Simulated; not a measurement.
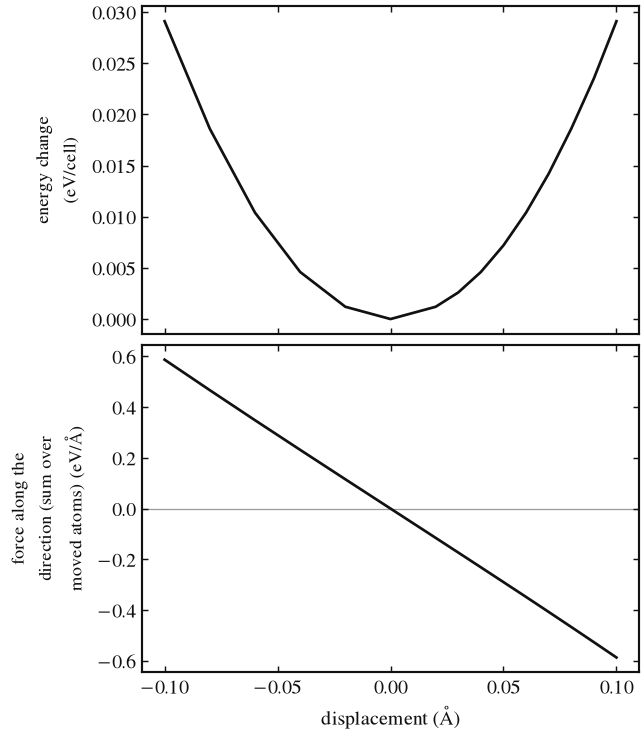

Method: one atom of a crystal moved along a line, all else fixed, by plane-wave density functional theory with PAW datasets, free energies less that of the undisturbed cell; scalar-relativistic. Level: PBE, no spin polarisation.

- wave cutoff: 420 eV
- k mesh: 10×10×10
- occupations: Gaussian
- smearing width: 0.15 eV
- k shift: (0, 0, 0) (mesh steps)
- start: as given
- moved atom: 1
- direction: (−0.7071, −0.7071, 0) (Cartesian unit vector)

The given structure:
```yaml
crystal:
  lattice:
    - [0.00000, 4.08620, -4.08620]
    - [4.08620, 4.08620, 0.00000]
    - [4.08620, 0.00000, -4.08620]
  atoms:
    - { symbol: Ag, position: [0.50000, 0.00000, 0.50000] }
    - { symbol: Ag, position: [0.50000, 0.50000, 0.50000] }
    - { symbol: Ag, position: [0.00000, 0.00000, 0.50000] }
    - { symbol: Ag, position: [0.00000, 0.50000, 0.50000] }
    - { symbol: Ag, position: [0.50000, 0.00000, 0.00000] }
    - { symbol: Ag, position: [0.50000, 0.50000, 0.00000] }
    - { symbol: Ag, position: [0.00000, 0.00000, 0.00000] }
    - { symbol: Ag, position: [0.00000, 0.50000, 0.00000] }
```

**Figure.** Energy change and force along the direction (sum over moved atoms) against displacement for Ag, space group Fm-3m (No. 225).

The points at displacement −0.08, −0.04, 0.02, 0.06 and 0.1 follow from computed ones by symmetry.

The energy rises on both sides of the starting structure, which is therefore the lowest of these points. The energy change is 0.0291 eV/cell at displacement −0.10 Å and 0.0291 eV/cell at 0.10 Å; the lowest computed point is at displacement 0.00 Å (0.0000 eV/cell), and no other minimum shows. The force along the direction (sum over moved atoms) falls from 0.59 eV/Å at displacement −0.10 Å to −0.59 eV/Å at 0.10 Å, and changes sign near 0.00 Å. The harmonic force constant k (E = k x²/2 near the start) is 5.77 eV/Å².

Caveats: reference crystal is not relaxed.

Run times: 10 of the runs behind this (PBE single point; inputs of 8 atoms) needed 8.5 to 48 s of wall time each (median 33 s), on 2 threads of Intel Xeon 6975P-C (Granite Rapids). Launch command: `dft run input.yaml --threads 2 --pin off --max-ram 5120MiB --backend cpu --events-out ev --progress --plain --runs-dir out`. The hosts were shared, and the program was a development build.
